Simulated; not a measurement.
The coordinates of a crystal:

```
Se Sr Ge
1.0
    10.23654    0.00000    0.00000
     0.00000   10.49435    0.00000
     0.00000    0.00000    7.37680
Se Sr Ge
16 8 4
Direct
  0.56190 0.21820 0.35790
  0.43810 0.78180 0.35790
  0.93810 0.21820 0.35790
  0.06190 0.78180 0.35790
  0.25000 0.92970 0.76600
  0.75000 0.07030 0.76600
  0.25000 0.07620 0.18830
  0.75000 0.92380 0.18830
  0.56190 0.71820 0.85790
  0.43810 0.28180 0.85790
  0.93810 0.71820 0.85790
  0.06190 0.28180 0.85790
  0.25000 0.42970 0.26600
  0.75000 0.57030 0.26600
  0.25000 0.57620 0.68830
  0.75000 0.42380 0.68830
  0.25000 0.18960 0.55210
  0.75000 0.81040 0.55210
  0.00000 0.00000 0.00000
  0.50000 0.00000 0.00000
  0.25000 0.68960 0.05210
  0.75000 0.31040 0.05210
  0.00000 0.50000 0.50000
  0.50000 0.50000 0.50000
  0.25000 0.77450 0.53770
  0.75000 0.22550 0.53770
  0.25000 0.27450 0.03770
  0.75000 0.72550 0.03770
```

What would you see if this were drawn?

Answer. Formula: Sr$_{2}$GeSe$_{4}$. It belongs to space group Ama2 (No. 40) and has a base-centred orthorhombic lattice. With Z = 4, the cell contains 8 Sr, 4 Ge, 16 Se. About every Ge there are four Se in a tetrahedral arrangement at 2.34 to 2.36 Å. Sr takes two kinds of site: 4b with seven Se at 2.94 to 3.51 Å; 4a with eight Se at 3.02 to 3.55 Å. Se takes three kinds of site: 8c with four Sr and one Ge (3.12 to 3.55 Å to Sr, 2.34 Å to Ge); 4b with four Sr and one Ge in a distorted trigonal bipyramidal arrangement (3.15 to 3.29 Å to Sr, 2.34 Å to Ge); 4b with three Sr and one Ge (2.94 to 3.02 Å to Sr, 2.36 Å to Ge). With all bonds counted the structure is a three-dimensional framework. Leaving out the bonds to Sr, what remains is separate GeSe4 groups.

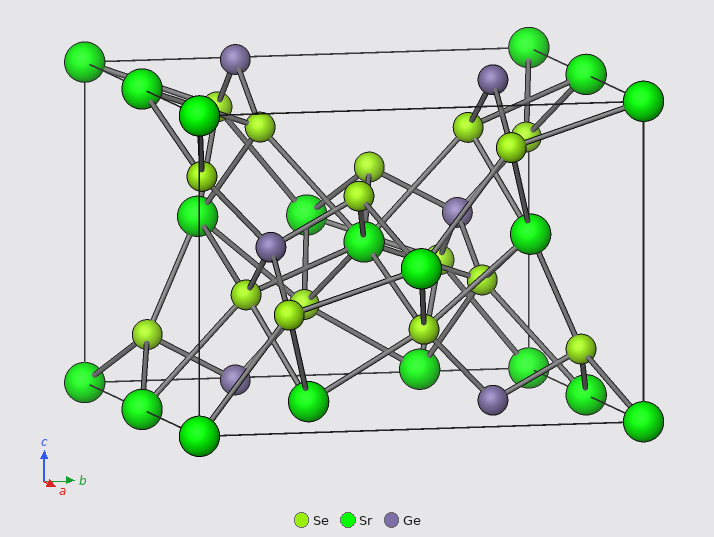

Crystal structure, ball-and-stick style, seen slightly off an axis. The lines enclose the conventional unit cell; boundary atoms appear with their images.

Shown is a structure as deposited in the Crystallography Open Database, scaled to 98.6 % of the listed volume, as it stood before any relaxation. An electronic-structure calculation with the program was run on it.

Timing: the run behind this (14 atoms in its input) took 5.6 min on one thread (processor not recorded). The program was a development build.
